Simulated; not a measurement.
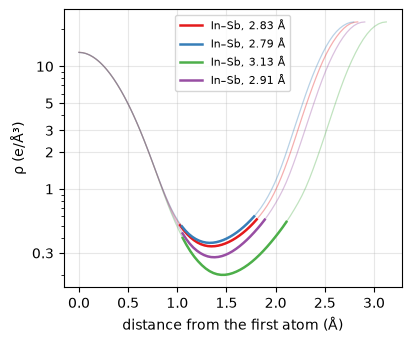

Figure 1: InSb (slab). Valence electron density along straight lines between neighbouring atoms. Thin, pale parts lie inside the atomic spheres.

Not relaxed (largest force component 0.4 eV/Å).

Level of theory: DFT PBE+D3(BJ), scalar-relativistic, plane waves, PAW.

In a PAW calculation such maps are meaningful between the atoms, not at the nuclei.

Q: Compare the contacts.

A: In–Sb (2.83 Å): the density is about 0.34 e/Å³ at the midpoint.
In–Sb (2.79 Å): the density is about 0.37 e/Å³ at the midpoint.
In–Sb (3.13 Å): ρ is about 0.21 e/Å³ halfway.
In–Sb (2.91 Å): ρ is about 0.28 e/Å³ halfway.

The PBE+D3(BJ) single point behind this (16 atoms in its input) took 19 s on 4 threads of Intel Xeon 6975P-C (Granite Rapids), with a peak memory of 4.4 GiB. The host was shared with other jobs. The program was a development build.
